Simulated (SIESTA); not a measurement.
**Energy of MoPt along an even scaling of the cell**

System: MoPt (4 atoms in the cell).
Method: Kohn-Sham DFT of a periodic cell, PBEsol, PseudoDojo 0.4 standard, converted to PSML, no spin polarisation (SIESTA 5.4.2).

The 7 runs differ only in the geometry, by an even scaling of the cell at fixed fractional positions. The structure derives from a Materials Project entry.

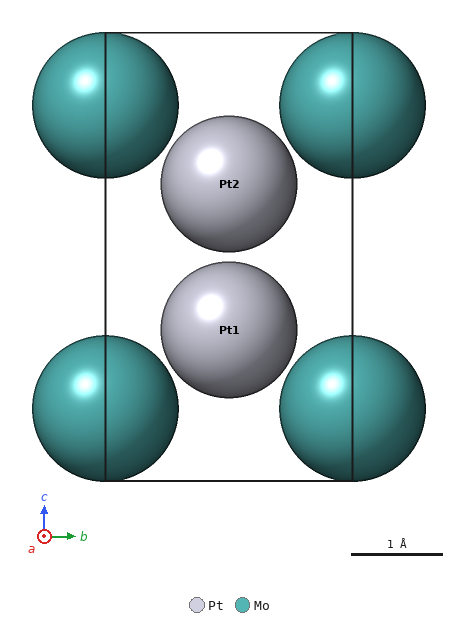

Figure 1. The structure of run 4 (spheres-only view of the cell of the calculation, along the a axis; atoms are numbered from 1 in the order of the input). An atom can appear more than once, as a periodic image.

### Input of run 4
```
SystemName                      MoPt
SystemLabel                     MoPt
NumberOfSpecies                 2
NumberOfAtoms                   4
%block ChemicalSpeciesLabel
  1  78 Pt
  2  42 Mo
%endblock ChemicalSpeciesLabel

LatticeConstant                 1.0 Ang
%block LatticeVectors
     4.4766149300     0.0000000000     0.0000000000
     0.0000000000     2.7337349800     0.0000000000
     0.0000000000     0.0000000000     4.9584025000
%endblock LatticeVectors
AtomicCoordinatesFormat         Fractional
%block AtomicCoordinatesAndAtomicSpecies
     0.7500000000     0.5000000000     0.3372710500  1  Pt
     0.2500000000     0.5000000000     0.6627289500  1  Pt
     0.7500000000     0.0000000000     0.8382496300  2  Mo
     0.2500000000     0.0000000000     0.1617503700  2  Mo
%endblock AtomicCoordinatesAndAtomicSpecies

%block kgrid.MonkhorstPack
    6   0   0  0.0
    0  10   0  0.0
    0   0   6  0.0
%endblock kgrid.MonkhorstPack
XC.Functional                   GGA
XC.Authors                      PBEsol
PAO.BasisSize                   DZP
PAO.EnergyShift                 0.003 Ry
Mesh.Cutoff                     800 Ry
OccupationFunction              FD
ElectronicTemperature           0.05 eV
MaxSCFIterations                120
SCF.MustConverge                false
SCF.Mixer.Method                Pulay
SCF.Mixer.Weight                0.25
SCF.Mixer.History               8
SCF.DM.Tolerance                5.0e-05
SCF.H.Tolerance                 1.0e-03 eV
WriteForces                     true
Charge.Mulliken                 end
Charge.Hirshfeld                end
Charge.Voronoi                  end
SaveRho                         true
SaveElectrostaticPotential      true
%block PAO.Basis
  Pt 5
  n=5 0 2
    2.732 0.000
  n=6 0 2
    7.268 0.000
  n=5 1 2
    3.260 0.000
  n=6 1 1
    7.268
  n=5 2 2
    5.669 0.000
  Mo 5
  n=4 0 2
    3.234 0.000
  n=5 0 2
    8.897 0.000
  n=4 1 2
    3.729 0.000
  n=5 1 1
    8.897
  n=4 2 2
    6.735 0.000
%endblock PAO.Basis
```

Command:
```bash
siesta < MoPt.fdf > MoPt.out 2>&1
```

Run 5 has the same physical settings and fractional positions; its lattice vectors (Å) are:
```
   4.506262    0.000000    0.000000
   0.000000    2.751840    0.000000
   0.000000    0.000000    4.991241
```

### Results, with one run withheld

```csv
run,volume per atom (Å³),"free energy per atom, from the lowest run given (meV)",pressure (GPa)
1,14.260,41.46,18.69
2,14.563,13.81,10.69
3,14.867,0.42,3.56
4,15.170,0.00,−2.95
5,15.473,?,?
6,15.777,31.72,−13.40
7,16.080,61.51,−17.94
```

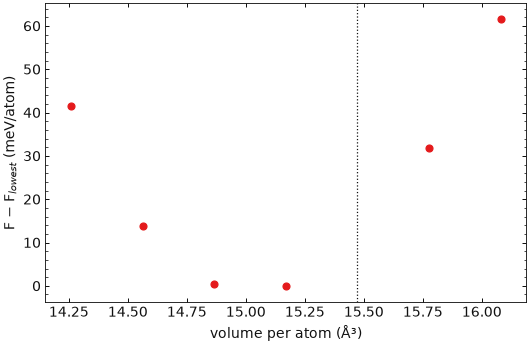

Figure 2. Free energy per atom of the runs given; the dotted line marks run 5.

Estimate the energy of run 5 from the others.

A cubic polynomial in V^(−2/3) (the Birch–Murnaghan form), fitted to the 6 runs given, misses them by at most 0.05 meV per atom. With x = V^(−2/3) − 0.16371 Å⁻², it reads F = −0.99721 − 1196.8 x + 1.2212e+06 x² + 3.5443e+06 x³ (meV per atom). At run 5 it gives 10.79 meV per atom, and the run itself gives 10.96. The slope of the fit gives a pressure −dF/dV of −8.48 GPa there, and the run prints −8.46 GPa. The fit has its minimum at 15.029 Å³ per atom, where V d²F/dV² gives 313 GPa. Cell shape and fractional positions are held, so this is the stiffness under even scaling; the relaxed bulk modulus wasn't computed.

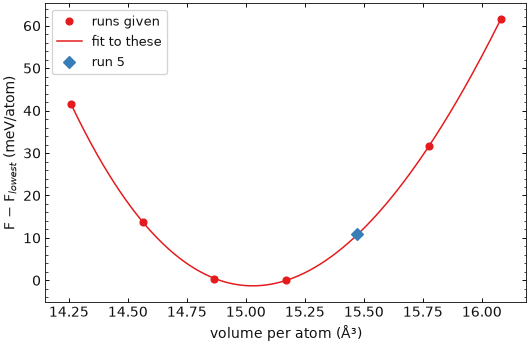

Figure 3. The fit and the withheld run.

### Some lines of the output (run 5)
```
[...]
outcell: Cell volume (Ang**3)        :     61.8939
stepf: Fermi-Dirac step function
siesta: Etot    =    -10917.266758
siesta: FreeEng =    -10917.280037
        iscf     Eharris(eV)        E_KS(eV)     FreeEng(eV)     dDmax    Ef(eV) dHmax(eV)
siesta: E_KS(eV) =           -10929.6447
siesta: E_KS - E_eggbox =    -10929.6447
siesta: Etot    =    -10929.644669
siesta: FreeEng =    -10929.672590
siesta:         Fermi =      -4.091660
siesta: Cell volume =         61.893936 Ang**3
    Orbital volume contribution        =           5.147029 eV
```

Notes: Points of doubt noted for this run: mulliken charges of long orbitals. Spin–orbit coupling is left out, which matters for Pt. With a small basis of atomic orbitals these values can differ much from converged plane-wave results.

Run times: 7 timed runs behind this (PBEsol single point; inputs of 4 atoms) needed 2.2 to 2.5 min of wall time each (median 2.4 min), on one thread of Intel Xeon 6975P-C (Granite Rapids). The hosts were shared, so the times are rough.
